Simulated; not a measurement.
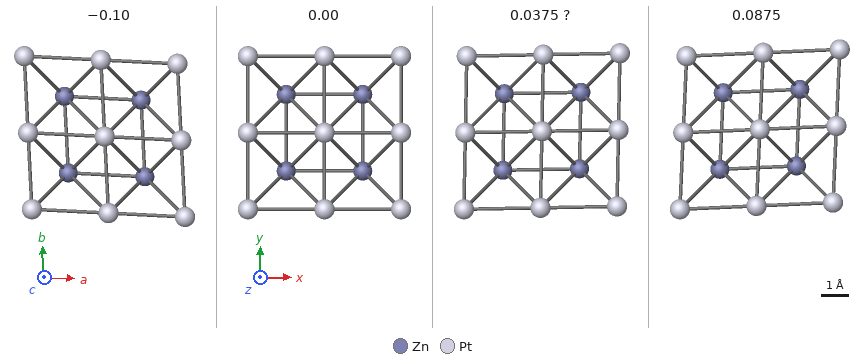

Crystalline ZnPt (P4/mmm): the cell is strained in shear in the xy plane, with the atoms kept at their fractional coordinates. x, y and z are the Cartesian axes of the input. Style: ball-and-stick. Shown: the cell of the calculation, repeated 2 × 2 × 3 with one cell outlined, along the c axis.

The calculation used DFT PBEsol, scalar-relativistic, plane waves, PAW. Set-up: plane-wave cutoff 420 eV; k-point mesh 16 × 16 × 14; occupations gaussian; smearing width 0.15 eV; no spin polarisation. Energies (free energies at the smearing named) are counted from the cell as listed in its source, which wasn't relaxed.

| engineering shear strain | energy change (meV/atom) |
| --- | --- |
| −0.1000 | 23.6 |
| −0.0500 | 5.9 |
| 0.0000 | 0.0 |
| 0.0125 | 0.4 |
| 0.0250 | 1.5 |
| 0.0375 | ? |
| 0.0625 | 9.3 |
| 0.0750 | 13.3 |
| 0.0875 | 18.1 |

> One row is withheld. What is its energy?

A straight line between the two neighbours gives 4.1 meV/atom. A cubic through the four nearest rows (0.0125, 0.0250, 0.0625, 0.0750) gives, with Lagrange weights, (−0.3000)(0.4) + (1.0000)(1.5) + (0.5000)(9.3) + (−0.2000)(13.3) = 3.4 meV/atom. The calculation gives 3.3 meV/atom, so the cubic is 0.1 meV/atom too high and the straight line 0.8 meV/atom too high, as the curve bends upwards here.

The whole profile:

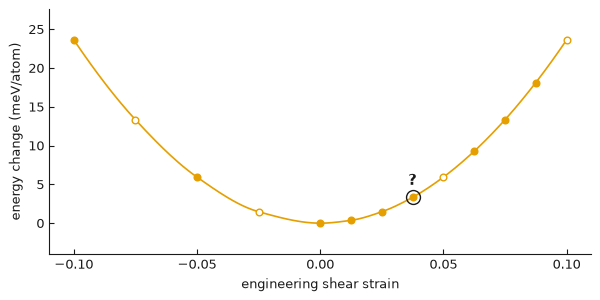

Cost: 9 of the runs behind this (PBEsol single point; inputs of 2 atoms) took 10 to 22 s of wall time each (median 16 s), on one thread of Arm Neoverse V1 or Arm Neoverse V2. Launch command: `dft run input.yaml --threads 1 --pin off --max-ram 2560MiB --backend cpu --events-out ev --progress --plain --runs-dir out`. The hosts were shared, and the program was a development build.
